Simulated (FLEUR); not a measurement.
## ZnO: 5 runs along one coordinate

System: ZnO (P6₃mc, 4 atoms in the cell).
Method: Kohn-Sham DFT of a periodic cell, SCAN, all-electron, no spin polarisation (FLEUR MaX-R8.1 (later development tree)).

The 5 runs differ only in the geometry, by an even scaling of the cell at fixed fractional positions. The structure derives from an entry of the Crystallography Open Database.

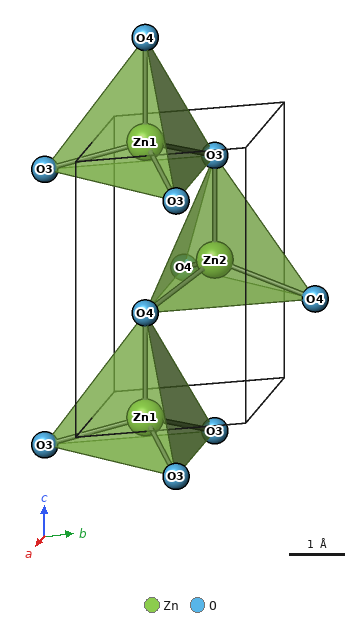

Figure 1. The structure of run 3 (polyhedral view of the cell of the calculation, seen slightly off an axis; polyhedra are completed across the faces of the cell; atoms are numbered from 1 in the order of the input).

## Input of run 3
```
<?xml version="1.0" encoding="UTF-8" standalone="no"?>
<fleurInput fleurInputVersion="0.39">
   <comment>
      ZnO                                                                                                 
   </comment>
   <calculationSetup>
      <cutoffs Kmax="5.16" Gmax="16.0" GmaxXC="16.0" numbands="0"/>
      <scfLoop itmax="60" minDistance="0.00001" maxIterBroyd="15" imix="Anderson" alpha="0.05" precondParam="0.0" spinf="2.0" sdNocoIR="T"/>
      <coreElectrons ctail="F" frcor="F" kcrel="0" coretail_lmax="0"/>
      <xcFunctional name="LibXC" relativisticCorrections="F">
         <LibXCName exchange="mgga_x_scan" correlation="mgga_c_scan"/>
         <AuxGGA exchange="117" correlation="130"/>
      </xcFunctional>
      <magnetism jspins="1"/>
      <soc l_soc="F" theta="0.0" phi="0.0" spav="F"/>
      <expertModes spex="0" secvar="F"/>
      <geometryOptimization l_f="F" forcealpha="1.0" forcemix="BFGS" epsdisp="0.00001" epsforce="0.00001"/>
      <ldaU l_linMix="F" mixParam="0.05" spinf="1.0"/>
   </calculationSetup>
   <cell>
      <bzIntegration valenceElectrons="52.0" mode="hist" fermiSmearingEnergy="0.00183747">
         <kPointListSelection listName="default-1"/>
         <!-- k-points included here -->
         <xi:include xmlns:xi="http://www.w3.org/2001/XInclude" href="kpts.xml"> </xi:include>
      </bzIntegration>
      <!-- symmetry operations included here -->
      <xi:include xmlns:xi="http://www.w3.org/2001/XInclude" href="sym.xml"> </xi:include>
      <bulkLattice scale="1.0000000000">
         <bravaisMatrix>
            <row-1>    6.1403022144717765     0.0000000000000000     0.0000000000000000</row-1>
            <row-2>   -3.0701511072358882     5.3176577046085951     0.0000000000000000</row-2>
            <row-3>    0.0000000000000000     0.0000000000000000     9.8373642943653401</row-3>
         </bravaisMatrix>
      </bulkLattice>
   </cell>
   <atomSpecies>
      <species name="Zinc (Zn)" element="Zn" atomicNumber="30">
         <mtSphere radius="1.9" gridPoints="649" logIncrement="0.019"/>
         <atomicCutoffs lmax="8" lnonsphr="6"/>
         <electronConfig flipSpins="F">
            <coreConfig>(1s1/2) (2s1/2) (2p1/2) (2p3/2)</coreConfig>
            <valenceConfig>(3s1/2) (3p1/2) (3p3/2) (4s1/2) (3d3/2) (3d5/2)</valenceConfig>
         </electronConfig>
         <energyParameters s="4" p="4" d="3" f="4"/>
         <lo type="SCLO" l="0" n="3" eDeriv="0"/>
         <lo type="SCLO" l="1" n="3" eDeriv="0"/>
         <lo type="SCLO" l="1" n="3" eDeriv="1"/>
         <lo type="HELO" l="2" n="4" eDeriv="0"/>
         <lo type="HELO" l="2" n="4" eDeriv="1"/>
         <lo type="SCLO" l="3" n="4" eDeriv="2"/>
      </species>
      <species name="Oxygen (O)" element="O" atomicNumber="8">
         <mtSphere radius="1.45" gridPoints="497" logIncrement="0.021"/>
         <atomicCutoffs lmax="8" lnonsphr="6"/>
         <electronConfig flipSpins="F">
            <coreConfig>(1s1/2)</coreConfig>
            <valenceConfig>(2s1/2) (2p1/2) (2p3/2)</valenceConfig>
            <stateOccupation state="(2p1/2)" spinUp="0.666667" spinDown="0.666667"/>
            <stateOccupation state="(2p3/2)" spinUp="1.333333" spinDown="1.333333"/>
         </electronConfig>
         <energyParameters s="2" p="2" d="3" f="4"/>
         <lo type="SCLO" l="0" n="2" eDeriv="2"/>
         <lo type="SCLO" l="1" n="2" eDeriv="2"/>
         <lo type="SCLO" l="2" n="3" eDeriv="2"/>
      </species>
   </atomSpecies>
   <atomGroups>
      <atomGroup species="Zinc (Zn)">
         <relPos label="                   1">-1.000/3.000 1.000/3.000 .0000000000</relPos>
         <relPos label="                   2">1.000/3.000 -1.000/3.000 1.000/2.000</relPos>
         <force calculate="T" relaxXYZ="TTT"/>
      </atomGroup>
      <atomGroup species="Oxygen (O)">
         <relPos label="                   3">1.000/3.000 -1.000/3.000 -.1209900000</relPos>
         <relPos label="                   4">-1.000/3.000 1.000/3.000 .3790100000</relPos>
         <force calculate="T" relaxXYZ="TTT"/>
      </atomGroup>
   </atomGroups>
   <output dos="F" band="F" slice="F">
      <checks vchk="F" cdinf="F"/>
      <bandDOS minEnergy="-.5*Htr" maxEnergy="0.5*Htr" sigma="0.015" storeEVData="T"/>
      <vacuumDOS vacdos="F" integ="F" star="F" nstars="0" locx1="0.0" locy1="0.0" locx2="0.0" locy2="0.0" nstm="0" tworkf="0.0"/>
      <unfoldingBand unfoldBand="F" supercellX="1" supercellY="1" supercellZ="1"/>
      <plotting iplot="0" polar="F">
         <plot TwoD="T" vec1="  1.0  0.0  0.0" vec2="  0.0  1.0  0.0" vec3="  0.0  0.0  1.0" zero="  0.0  0.0  0.0" file="plot"/>
      </plotting>
      <chargeDensitySlicing numkpt="0" minEigenval="0.0" maxEigenval="0.0" nnne="0" pallst="F"/>
      <specialOutput eonly="F"/>
      <moessbauerParams electricFieldGradient="T" isomerShift="T" coreHyperfine="T" valenceHyperfine="T"/>
      <magneticCircularDichroism mcd="F" energyLo="-10.0" energyUp="0.0"/>
   </output>
  <!-- We include the file relax.xml here to enable relaxations (see documentation) -->
  <xi:include xmlns:xi="http://www.w3.org/2001/XInclude" href="relax.xml"> <xi:fallback/> </xi:include>
</fleurInput>
```

Command:
```bash
inpgen -f crystal.txt -profile fastHighL; fleur_MPI
```

Run 2 has the same physical settings and fractional positions; its lattice vectors (Å) are:
```
   3.205393    0.000000    0.000000
  -1.602697    2.775952    0.000000
   0.000000    0.000000    5.135353
```

## Results, with one run withheld

```tsv
run	volume per atom (Å³)	free energy per atom, from the lowest run given (meV)	gap on the mesh (eV)
1	11.186	12.15	1.29
2	11.424	?	?
3	11.900	0.00	1.20
4	12.376	13.61	1.14
5	12.614	25.76	1.11
```

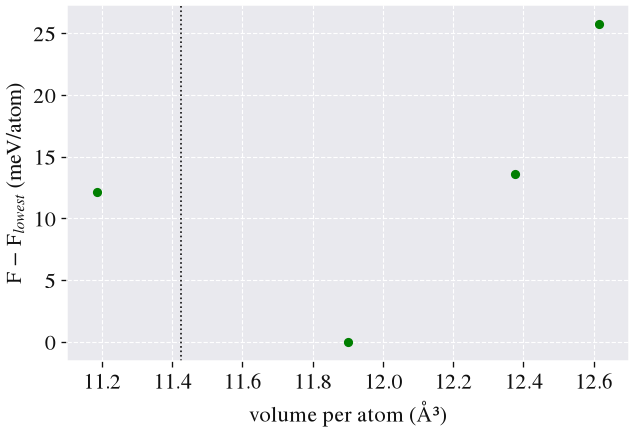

Figure 2. Free energy per atom of the runs given; the dotted line marks run 2.

Fit the runs given and predict run 2.

A quadratic polynomial in V^(−2/3) (the Birch–Murnaghan form), fitted to the 4 runs given, misses them by at most 0.01 meV per atom. With x = V^(−2/3) − 0.19081 Å⁻², it reads F = 1.532 − 1816.9 x + 3.2678e+05 x² (meV per atom). At run 2 it gives 3.14 meV per atom, and the run itself gives 2.82. The fit has its minimum at 11.740 Å³ per atom, where V d²F/dV² gives 149 GPa. Cell shape and fractional positions are held, so this is the stiffness under even scaling; the relaxed bulk modulus wasn't computed. The gap on the mesh goes, without turning, from 1.29 eV in run 1 to 1.11 eV in run 5; run 2 has 1.26 eV. These are gaps of this functional on this mesh, which can miss the band edges; they aren't the measured gap.

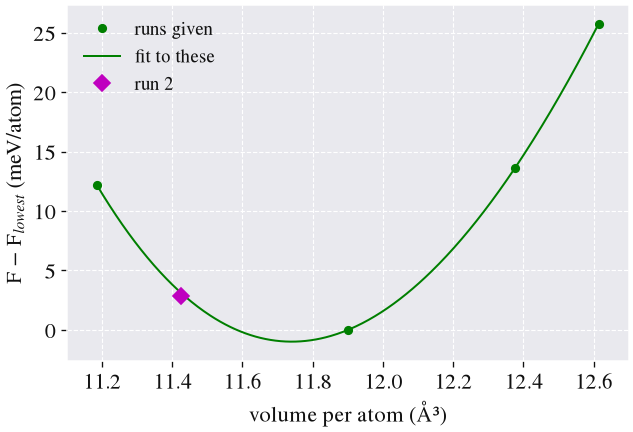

Figure 3. The fit and the withheld run.

## End of the output (run 2)
```
[...]
The functional 'Perdew, Burke & Ernzerhof' is a correlation functional, it belongs to the 'GGA' family and is defined in the reference(s):
[1] J. P. Perdew, K. Burke, and M. Ernzerhof.,  Phys. Rev. Lett. 77, 3865 (1996)
[2] J. P. Perdew, K. Burke, and M. Ernzerhof.,  Phys. Rev. Lett. 78, 1396 (1997)
 Using same functional for VXC and EXC

 Iteration:    16   Distance:       0.00012798 me/bohr^3
The functional 'Hammer, Hansen, and Norskov' is an exchange functional, it belongs to the 'GGA' family and is defined in the reference(s):
[1] B. Hammer, L. B. Hansen, and J. K. Nørskov.,  Phys. Rev. B 59, 7413 (1999)
The functional 'Perdew, Burke & Ernzerhof' is a correlation functional, it belongs to the 'GGA' family and is defined in the reference(s):
[1] J. P. Perdew, K. Burke, and M. Ernzerhof.,  Phys. Rev. Lett. 77, 3865 (1996)
[2] J. P. Perdew, K. Burke, and M. Ernzerhof.,  Phys. Rev. Lett. 78, 1396 (1997)
 Using same functional for VXC and EXC

 Iteration:    17   Distance:       0.00011232 me/bohr^3
The functional 'Hammer, Hansen, and Norskov' is an exchange functional, it belongs to the 'GGA' family and is defined in the reference(s):
[1] B. Hammer, L. B. Hansen, and J. K. Nørskov.,  Phys. Rev. B 59, 7413 (1999)
The functional 'Perdew, Burke & Ernzerhof' is a correlation functional, it belongs to the 'GGA' family and is defined in the reference(s):
[1] J. P. Perdew, K. Burke, and M. Ernzerhof.,  Phys. Rev. Lett. 77, 3865 (1996)
[2] J. P. Perdew, K. Burke, and M. Ernzerhof.,  Phys. Rev. Lett. 78, 1396 (1997)
 Using same functional for VXC and EXC

 Iteration:    18   Distance:       0.00004913 me/bohr^3
The functional 'Hammer, Hansen, and Norskov' is an exchange functional, it belongs to the 'GGA' family and is defined in the reference(s):
[1] B. Hammer, L. B. Hansen, and J. K. Nørskov.,  Phys. Rev. B 59, 7413 (1999)
The functional 'Perdew, Burke & Ernzerhof' is a correlation functional, it belongs to the 'GGA' family and is defined in the reference(s):
[1] J. P. Perdew, K. Burke, and M. Ernzerhof.,  Phys. Rev. Lett. 77, 3865 (1996)
[2] J. P. Perdew, K. Burke, and M. Ernzerhof.,  Phys. Rev. Lett. 78, 1396 (1997)
 Using same functional for VXC and EXC

 Iteration:    19   Distance:       0.00000898 me/bohr^3

 ********************************************************************
 Run finished successfully
 Stop message:
   all done
 ********************************************************************
```

Timing: 5 timed runs behind this (SCAN equation of state; inputs of 4 atoms) took 5.5 to 7.3 min of wall time each (median 6.3 min), on one thread of Arm Neoverse V2. The hosts were shared, so the times are rough.
